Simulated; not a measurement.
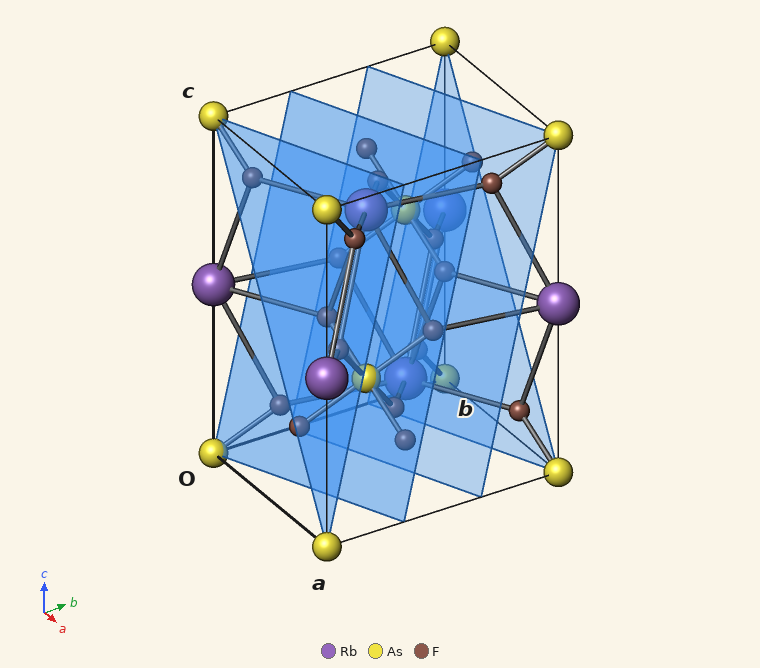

For RbAsF6, the input geometry of an electronic-structure calculation (not necessarily at equilibrium): every member of one family of equally spaced planes, hx + ky + lz = a whole number, that cuts the unit cell is shaded (one member passes through the origin O). The drawing is computed from the coordinates (standard cell, symmetry found to 0.002 Å).

a = 7.435 Å, b = 7.435 Å, c = 7.428 Å, α = 90.00°, β = 90.00°, γ = 120.00°.

What are the Miller indices?

Answer. (1 −3 1), in four indices (1 −3 2 1); the opposite sign names the same planes. The member next to the origin meets the axes a at 1, b at −1/3, c at 1.

What is the spacing?

Answer. d = 2.313 Å.

Which atoms of the cell lie in these planes (within 0.03 Å)?

Answer. all 3 As.

The space group is No. 148, R-3, hexagonal axes. How many reflections hkl are equivalent to this one (itself included), and does it occur?

Answer. 6 reflections are equivalent in the Laue class -3. The space group allows the reflection.

Timing: the PBE single point behind this (16 atoms in its input) took 4 s (wall time) on 4 threads (processor not recorded). Launch command: `dft run input.yaml --threads 4 --pin off --max-ram 5120MiB --backend cpu --events-out ev --progress --plain --runs-dir out`. The program was a development build.
